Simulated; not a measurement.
# CO2 (I-42d): further runs

The runs below take CO2 through Born charges and dielectric tensor, band structure, with PBE, r2SCAN.

Program: an electronic-structure code. These are calculated values, not measurements. Logs are shortened: lines on timing, memory, paths and dates and some standing lists are left out, and cuts for length are marked.

### 1 The crystal as given

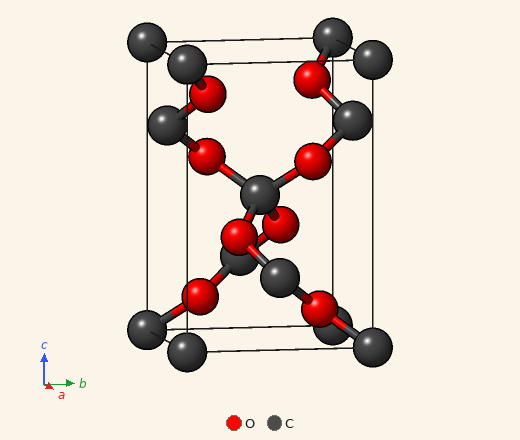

The structure, seen slightly off an axis (oxygen red, carbon dark grey).

The cell comes from a database or a generator and needn't be the stable form of this composition.

### 2 Born charges and dielectric tensor, PBE

Input file input.yaml:

```yaml
crystal:
  lattice:
    - [-1.974727, 1.974727, 3.014058]
    - [1.974727, -1.974727, 3.014058]
    - [1.974727, 1.974727, -3.014058]
  atoms:
    - { symbol: O, position: [0.875, 0.959798, 0.584798] }
    - { symbol: O, position: [0.375, 0.290202, 0.415202] }
    - { symbol: O, position: [0.040202, 0.625, 0.915202] }
    - { symbol: O, position: [0.709798, 0.125, 0.084798] }
    - { symbol: C, position: [0.0, 0.0, 0.0] }
    - { symbol: C, position: [0.75, 0.25, 0.5] }
hamiltonian:
  xc: pbe
  pseudopotentials: { kind: paw }
kpoints:
  mp_grid: { grid: [8, 8, 8] }
scf:
  occupations: { method: fixed }
output:
  eigenvalues: true
dielectric:
  method: response
```

Potentials or basis: built-in PAW.

The run is started by

```bash
$ dft run input.yaml --threads 2 --pin off --max-ram 5632MiB --backend cpu --events-out ev --progress --plain --runs-dir out
```

What it wrote:

```text
Warning: RAYON_NUM_THREADS=2 ignored (pool sized by the plan → 2); use --threads N
Engine: dft, x86_64-unknown-linux-gnu
Pseudopotentials: kind: paw
Pseudopotential: O, paw, valence charge 6, recommended cutoff 420 eV (normal), O.paw
Pseudopotential: C, paw, valence charge 4, recommended cutoff 420 eV (normal), C.paw
Functional definition: PBE
  parameter kappa = 0.804
  parameter beta = 0.06672455060314922
  exchange = pbe_x(kappa = kappa, mu = beta*pi^2/3)
  correlation = pbe_c(beta = beta)
Crystal: 6 atoms, lattice volume = 47.014 Å³
Basis set: ecut = 420 eV, 919 PW (Γ), exchange–correlation on 64×64×64 points (8 copies of the dense FFT grid, shifted against one another)
Bands: 22, of which v1, the nominal top of the filled ones, is band 16 counted from 1 (15 counted from 0)
Symmetry: 8 space group operations
k-points: 260 of 512 (irreducible under 1 space group operation, time reversal used)
Non-local potential: O, projectors of the file, l = 0: 2, l = 1: 2, l = 2: 1
Non-local potential: C, projectors of the file, l = 0: 2, l = 1: 2, l = 2: 1
PAW form: soft (Blöchl's): semilocal exchange-correlation on the pseudo side does not see the compensation charge
PAW one-centre angular grid: O, 110 points (default); XC on 64 Gauss nodes
PAW one-centre angular grid: C, 110 points (default); XC on 64 Gauss nodes
Initial density: superposition of atomic densities (neutral atoms: chi_scale 0, normalization atom), corrected by the library's trained network
Initial wavefunctions: pseudopotential atomic-orbital guess
Functional: x = pbe(κ = 0.804, μ = 0.2195149727645171), c = pbe(β = 0.06672455060314922)
SCF iter   1: F=—  HF=-2766.902608 eV  |F-HF|=—  |Δ(HF+E_count)|=         —  Δρ=5.86e-3  dr2=1.02e-2  ethr=1.77e-3  ⟨swp⟩=5.1  Hψ=22038  notcnv=0  defer=1020
preconditioner: auto → none  [insulator: Δε(μ)=7.768 eV  Ē_g=18.915 eV  n_scr=14 (ndim 8)  ℏωp=30.6 eV  f_vac=0.039  ε∞_Penn≈3.6]
SCF iter   2: F=—  HF=-2766.902660 eV  |F-HF|=—  |Δ(HF+E_count)|=   5.21e-5  Δρ=2.92e-3  dr2=1.49e-3  ethr=3.20e-5  ⟨swp⟩=2.0  Hψ=11378  notcnv=0  defer=1038
SCF iter   3: F=—  HF=-2766.902778 eV  |F-HF|=—  |Δ(HF+E_count)|=   1.18e-4  Δρ=1.31e-3  dr2=1.71e-4  ethr=4.66e-6  ⟨swp⟩=2.0  Hψ=8843  notcnv=0  defer=1038
SCF iter   4: F=—  HF=-2766.903064 eV  |F-HF|=—  |Δ(HF+E_count)|=   2.87e-4  Δρ=3.13e-4  dr2=1.03e-5  ethr=5.35e-7  ⟨swp⟩=3.0  Hψ=10033  notcnv=0  defer=529
SCF iter   5: F=—  HF=-2766.903085 eV  |F-HF|=—  |Δ(HF+E_count)|=   2.10e-5  Δρ=3.19e-5  dr2=1.29e-7  ethr=3.21e-8  ⟨swp⟩=2.8  Hψ=10070  notcnv=0  defer=519
SCF iter   6: F=—  HF=-2766.903086 eV  |F-HF|=—  |Δ(HF+E_count)|=   8.33e-7  Δρ=2.36e-6  dr2=9.13e-10  ethr=4.04e-10  ⟨swp⟩=2.0  Hψ=9349  notcnv=0  defer=519
SCF iter   7: F=-2766.903086 eV  HF=-2766.903086 eV  |F-HF|=1.55e-11  |Δ(HF+E_count)|=   2.62e-9  Δρ=3.46e-7  dr2=1.77e-11  ethr=1.00e-12  ⟨swp⟩=8.9  Hψ=22239  notcnv=0
SCF 1 converged in 7 iterations: F = -2766.903086 eV  dr2 = 1.77e-11
NSCF: frozen V_eff on 3 k-points
DFPT response loops at Γ: preconditioner auto → none (the input reference at scf.mixing.eps_inf says where Resta's filter doesn't serve); β = 0.50; Broyden in place of MSR1
SCF converged after 7 iterations
Free energy (F): -2766.903086 eV
Harris-Foulkes:  -2766.903086 eV  (|F-HF|=1.55e-11)
Internal energy: -2766.903086 eV  (E = F + TS)
E sigma→0 (E₀):  -2766.903086 eV
Fermi energy:    4.974531 eV
--- Per-component energies (eV) ---
  E_band       = -115.300034
  E_kinetic    = 881.584858
  E_local      = -1769.277805  (includes V_loc(G=0)·N_el)
  E_nonlocal   = 244.119956
  E_hartree    = 588.327969
  E_xc         = -387.527105
  E_vxc        = -491.168694  (∫ρ·V_xc dr)
  E_paw        = -831.631340  (= ΣΔE_a)
  E_vpaw       = -157.224251  (= ΣTr[D̂ρ^β])
  E_aug_tail   = 0.010028  (compensation charges beyond the density's cutoff)
  E_ewald      = -1492.509648
  E_smearing   = -0.000000  (= −TS)
  E_closure    = -0.000000  (closes the sum)
  Σ components = -2766.903086   (vs F -2766.903086, Δ=0.00e0)
--- Band table (eV; the first three rows and the last of 260) ---
  k-point 0: bands = ["-18.9262", "-13.8778", "-13.8778", "-13.2608", "-9.5382", "-4.5880", "-4.5880", "-3.3434", "0.5349", "1.3321", "2.5446", "3.7903", "3.7903", "4.1236", "4.1236", "4.5281", "12.6887", "14.0491", "14.1690", "14.1690", "17.2701", "17.5296"]
  k-point 1: bands = ["-18.7898", "-14.2435", "-13.9111", "-13.3378", "-9.1679", "-4.7975", "-4.3901", "-3.1659", "0.3766", "1.5868", "2.6532", "3.5354", "3.9029", "3.9394", "4.0390", "4.3938", "12.8128", "14.1262", "14.3577", "14.4100", "17.2336", "17.4777"]
  k-point 2: bands = ["-18.3910", "-15.0642", "-13.9794", "-13.5462", "-8.3214", "-5.2535", "-3.8735", "-2.8259", "0.0606", "2.0771", "2.5043", "2.8741", "3.8021", "3.8340", "4.2276", "4.3846", "13.0344", "14.0603", "14.8264", "14.9426", "17.0181", "17.7456"]
  k-point 259: bands = ["-16.9350", "-16.9350", "-14.1334", "-14.1334", "-5.5271", "-5.5271", "-3.3363", "-3.3363", "1.7163", "1.7163", "1.8861", "1.8861", "2.1398", "2.1398", "4.9745", "4.9745", "13.8375", "13.8375", "15.5795", "15.5795", "16.3776", "16.3776"]
--- Dielectric response (ions clamped): 2 representative field directions + reference, on 260 of 512 k-points (Σ response iterations 15) ---
  k mesh reduced under 1 symmetry operation, with k and −k counted as one. Each operation leaves every solved perturbation unchanged. A smaller set is not considered because the run solves the response to a homogeneous field
  ε∞ (high-frequency dielectric tensor):
        3.194511     0.000000     0.000000
        0.000000     3.194511    -0.000000
       -0.000000    -0.000000     3.200940
  Born effective charges Z* (e; rows j = field, columns β = displacement):
    site 0:
        -0.92158   -0.00000    0.00000
         0.00000   -1.99779    0.87675
         0.00000    0.74695   -1.43885
    site 1:
        -0.92158   -0.00000   -0.00000
         0.00000   -1.99779   -0.87675
        -0.00000   -0.74695   -1.43885
    site 2:
        -1.99779   -0.00000   -0.87675
         0.00000   -0.92158    0.00000
        -0.74695    0.00000   -1.43885
    site 3:
        -1.99779   -0.00000    0.87675
        -0.00000   -0.92158    0.00000
         0.74695    0.00000   -1.43885
    site 4:
         2.91937   -0.78413   -0.00000
         0.78413    2.91937    0.00000
         0.00000   -0.00000    2.87769
    site 5:
         2.91937    0.78413    0.00000
        -0.78413    2.91937    0.00000
        -0.00000   -0.00000    2.87769
  Z* charge neutrality: 1.312e-5 e pre-enforcement
  k-mesh period / interband length: 32.9 Å / 1.08 Å = 30.34 at k = (0.0000, 0.0000, 0.0000), direct gap 8.161 eV — 14 or more, which is no proof of convergence
```

Run time: 73 s. Hardware: 2 threads of Intel Xeon at 2.70GHz, shared host; peak memory 1.1 GiB.

What came out:

| Item | Value |
| --- | --- |
| Free energy | -2766.9031 eV |
| Band gap on the k mesh | 7.71 eV, indirect (least direct gap 8.16 eV) |
| Electronic dielectric tensor (diagonal) | 3.19, 3.19, 3.20 |
| Born charges (mean of the diagonal) | O -1.45; C +2.91 e |

Electronic dielectric tensor:
```
3.19 0.00 0.00
0.00 3.19 0.00
0.00 0.00 3.20
```

Born effective charge tensors (e):
atom 1, O
```
-0.92  0.00  0.00
 0.00 -2.00  0.88
 0.00  0.75 -1.44
```
atom 2, O
```
-0.92  0.00  0.00
 0.00 -2.00 -0.88
 0.00 -0.75 -1.44
```
atom 3, O
```
-2.00  0.00 -0.88
 0.00 -0.92  0.00
-0.75  0.00 -1.44
```
atom 4, O
```
-2.00  0.00  0.88
 0.00 -0.92  0.00
 0.75  0.00 -1.44
```
atom 5, C
```
 2.92 -0.78  0.00
 0.78  2.92  0.00
 0.00  0.00  2.88
```
atom 6, C
```
 2.92  0.78  0.00
-0.78  2.92  0.00
 0.00  0.00  2.88
```

### 3 Band structure, r2SCAN

input.yaml: that of step 2 with these lines changed.

```diff
@@ -13,11 +13,18 @@
 hamiltonian:
-  xc: pbe
+  xc: r2scan
   pseudopotentials: { kind: paw }
 kpoints:
-  mp_grid: { grid: [8, 8, 8] }
+  mp_grid: { grid: [9, 9, 9] }
+  band_path:
+    path:
+      - [[0.0, 0.0, 0.0], [0.5, -0.5, 0.0], [0.5, -0.5, 0.2146253035], [0.3573126517, -0.3573126517, 0.3573126517], [0.0, 0.0, 0.0], [0.5, 0.5, -0.5], [0.6426873483, 0.3573126517, -0.3573126517], [0.5, 0.0, 0.0], [0.75, -0.25, -0.25], [0.7853746965, 0.2146253035, -0.5], [0.5, 0.5, -0.5]]
+      - [[0.5, -0.5, 0.0], [0.75, -0.25, -0.25]]
+    npoints: 14
 scf:
-  occupations: { method: fixed }
+  occupations: { method: fermi_dirac, width: 0.05 }
+  n_extra_bands: 15
 output:
+  forces: true
+  stress: true
   eigenvalues: true
-dielectric:
-  method: response
+  fatbands: true
```

Potentials or basis: built-in PAW.

The run is started by

```bash
$ dft run input.yaml --threads 2 --pin off --max-ram 5632MiB --backend cpu --events-out ev --progress --plain --runs-dir out
```

What it wrote:

```text
Warning: RAYON_NUM_THREADS=2 ignored (pool sized by the plan → 2); use --threads N
scf.n_extra_bands = 15 over 16 filled bands (N_el = 32.0): the run solves 31 bands
[... 2 set-up lines as earlier in the session ...]
Pseudopotential: O, paw, valence charge 6, recommended cutoff 500 eV (meta_gga), O.paw
Pseudopotential: C, paw, valence charge 4, recommended cutoff 500 eV (meta_gga), C.paw
Functional definition: r2SCAN
  parameter k0 = 0.174
  parameter k1 = 0.065
  parameter a1 = 4.9479
[... 58 lines left out ...]
  atom   6  C     -0.00000000    -0.00000000     0.00000000
  max |Σ_I F_I| component: 1.01e-16 eV/Å
--- Stress (GPa, compression-positive) ---
       -7.505709       0.000000       0.000000
       -0.000000      -7.505709      -0.000000
       -0.000000      -0.000000      -8.765727
  P = ⅓ Tr σ = -7.9257 GPa (-79.257 kbar)
--- Band table (eV; the first three rows and the last of 75) ---
  k-point 0: bands = ["-20.5325", "-15.3611", "-15.3611", "-14.7284", "-10.5345", "-5.2205", "-5.2205", "-3.9519", "-0.0755", "0.6542", "1.9531", "3.2588", "3.2588", "3.6566", "3.6566", "4.0544", "12.9694", "14.2294", "14.5784", "14.5784", "17.8324", "17.8397", "18.8062", "20.6907", "20.6907", "23.1882", "23.2231", "25.2977", "25.3118", "25.3118", "27.5920"]
  k-point 1: bands = ["-20.4212", "-15.6551", "-15.3870", "-14.7885", "-10.2317", "-5.4075", "-5.0589", "-3.8008", "-0.2067", "0.8714", "2.0441", "3.1217", "3.3591", "3.4317", "3.5747", "3.9368", "13.0911", "14.4166", "14.6564", "14.7099", "17.7752", "17.8349", "18.7244", "20.6540", "20.9258", "22.5504", "23.2532", "24.9777", "25.4037", "25.4682", "28.1671"]
  k-point 2: bands = ["-20.0939", "-16.3525", "-15.4447", "-14.9592", "-9.4965", "-5.8301", "-4.6221", "-3.4888", "-0.4986", "1.3432", "2.2493", "2.2671", "3.3169", "3.3730", "3.6255", "3.8465", "13.3083", "14.3745", "15.0854", "15.1790", "17.5814", "18.1460", "18.3774", "20.2993", "21.3360", "21.4850", "23.2420", "24.5264", "25.5393", "26.4673", "28.5593"]
  k-point 74: bands = ["-18.5360", "-18.4073", "-15.6241", "-15.5857", "-6.5045", "-6.2440", "-3.9788", "-3.8454", "0.7114", "0.9230", "1.2266", "1.3252", "1.8519", "2.1972", "4.3970", "4.4477", "14.0004", "14.2123", "15.8347", "15.9915", "16.8139", "16.9594", "19.7707", "19.8723", "20.9908", "21.1944", "23.7010", "24.4187", "25.1164", "25.5265", "28.6487"]
```

bands.tsv:

```text
# k_distance	band_0	band_1	band_2	band_3	band_4	band_5	band_6	band_7	band_8	band_9	band_10	band_11	band_12	band_13	band_14	band_15	band_16	band_17	band_18	band_19	band_20	band_21	band_22	band_23	band_24	band_25	band_26	band_27	band_28	band_29	band_30
# fermi_ev = 8.771643
[... 174 lines left out ...]
7.949994	-27.258607	-27.258607	-24.211781	-24.211781	-15.965287	-15.965287	-12.452545	-12.452545	-8.763019	-8.763019	-6.730102	-6.730102	-5.107047	-5.107047	-4.902315	-4.902315	5.307960	5.307960	6.052130	6.052130	9.353625	9.353625	10.880940	10.880940	11.855558	11.855558	14.392649	14.392649	18.433832	18.433832	20.056972
7.987220	-27.258553	-27.258553	-24.211982	-24.211982	-15.963514	-15.963514	-12.456441	-12.456441	-8.761355	-8.761355	-6.726189	-6.726189	-5.109596	-5.109596	-4.902954	-4.902954	5.308079	5.308079	6.047389	6.047389	9.369063	9.369063	10.867420	10.867420	11.859285	11.859285	14.386245	14.386245	18.448084	18.448084	20.051805
```

Wall time 23 s (2 threads of Intel Xeon at 2.70GHz, shared host); peak memory 0.53 GiB.

What came out:

```
Free energy             : -2772.9462 eV
Pressure                : -7.9 GPa
Largest force           : 0.272 eV/Å
Band gap on the k mesh  : 8.52 eV, indirect (least direct gap 8.91 eV)
Band gap along the path : 8.51 eV, indirect (least direct gap 8.91 eV)
```

Forces in eV/Å, atoms in the order of the input:
```
O    0.272  0.000  0.000
O   -0.272  0.000  0.000
O    0.000 -0.272  0.000
O    0.000  0.272  0.000
C    0.000  0.000  0.000
C    0.000  0.000  0.000
```

Levels at the corners of the path, in eV from the valence-band top:
| point | band 14 | band 15 | band 16 | band 17 | band 18 | band 19 |
| --- | --- | --- | --- | --- | --- | --- |
| Γ | -0.80 | -0.80 | -0.40 | 8.51 | 9.77 | 10.12 |
| X | -0.65 | -0.52 | -0.52 | 9.63 | 9.63 | 10.80 |
| Y | -1.05 | -0.31 | -0.31 | 9.51 | 9.51 | 11.02 |
| S | -1.18 | -0.33 | -0.10 | 8.96 | 9.87 | 11.04 |
| Γ | -0.80 | -0.80 | -0.40 | 8.51 | 9.77 | 10.12 |
| Z | -2.86 | -0.01 | -0.01 | 9.73 | 9.73 | 11.46 |
| S1 | -1.18 | -0.33 | -0.10 | 8.96 | 9.87 | 11.04 |
| N | -1.36 | -0.39 | 0.00 | 9.05 | 10.19 | 10.53 |
| P | -0.80 | -0.59 | -0.59 | 9.62 | 9.62 | 10.36 |
| Y1 | -1.05 | -0.31 | -0.31 | 9.51 | 9.51 | 11.02 |
| Z | -2.86 | -0.01 | -0.01 | 9.73 | 9.73 | 11.46 |
| X | -0.65 | -0.52 | -0.52 | 9.63 | 9.63 | 10.80 |
| P | -0.80 | -0.59 | -0.59 | 9.62 | 9.62 | 10.36 |

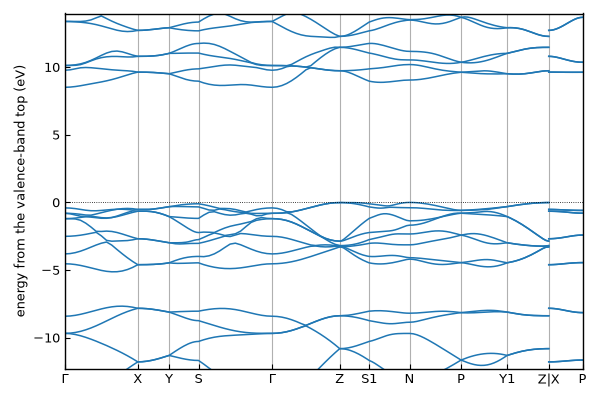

Bands along the path. Deeper bands lie below the picture.

r2SCAN opens gaps a little over a GGA but as a rule still falls short of measured ones.
